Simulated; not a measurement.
```cif
data_structure
_symmetry_space_group_name_H-M 'P 1'
_symmetry_Int_Tables_number 1
_cell_length_a 2.9385
_cell_length_b 4.6506
_cell_length_c 26.0274
_cell_angle_alpha 90.000
_cell_angle_beta 90.000
_cell_angle_gamma 90.000
_cell_volume 355.68
loop_
_atom_site_label
_atom_site_type_symbol
_atom_site_fract_x
_atom_site_fract_y
_atom_site_fract_z
_atom_site_occupancy
Ti1 Ti 0.00000 0.75000 0.28816 1
Ti2 Ti 0.50000 0.25000 0.32075 1
Ti3 Ti 0.50000 0.75000 0.38593 1
Ti4 Ti 0.00000 0.25000 0.41852 1
Ti5 Ti 0.00000 0.75000 0.48370 1
Ti6 Ti 0.50000 0.25000 0.51630 1
Ti7 Ti 0.50000 0.75000 0.58148 1
Ti8 Ti 0.00000 0.25000 0.61407 1
Ti9 Ti 0.00000 0.75000 0.67925 1
Ti10 Ti 0.50000 0.25000 0.71184 1
```

Computed without spin polarisation.

Theory: DFT PBE, scalar-relativistic, plane waves, PAW.

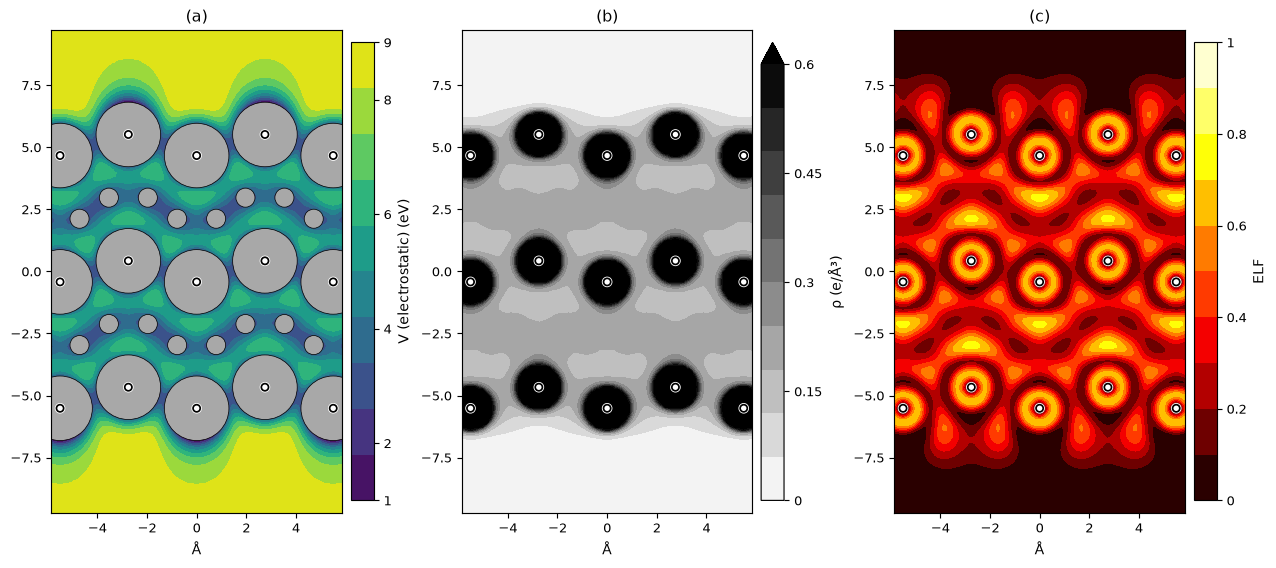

Ti (slab). (a) electrostatic potential (local pseudopotential plus Hartree) felt by an electron; (b) valence electron density; (c) electron localisation function on the (110) plane of the calculation cell, a cut from vacuum to vacuum. Circles mark the nuclei in the plane (Ti). Grey discs cover the atomic cores in the potential map.

The density is the valence pseudo-density of a PAW calculation; it isn't the true density close to the nuclei.

Question: What does the map show?

Answer: Atoms in the plane: Ti. Ti–Ti (2.88 Å): ρ at the midpoint is about 0.2 e/Å³; the ELF is about 0.25 at the midpoint: no localised pair shows between them. The density dies away to nearly zero in the vacuum. The features right at Ti lie inside the PAW spheres, where the map follows smoothed inner orbitals and isn't to be read closely.

Question: Metal or insulator at this level of theory?

Answer: It has no gap at the Fermi level at this level of theory.

Run time: the PBE single point behind this (10 atoms in its input) took 72 s (wall time) on one thread of Intel Xeon 6975P-C (Granite Rapids), with a peak memory of 0.88 GiB. Command: `dft run input.yaml --threads 1 --pin off --max-ram 2560MiB --backend cpu --events-out ev --progress --plain --runs-dir out`. The host was shared, and the program was a development build.
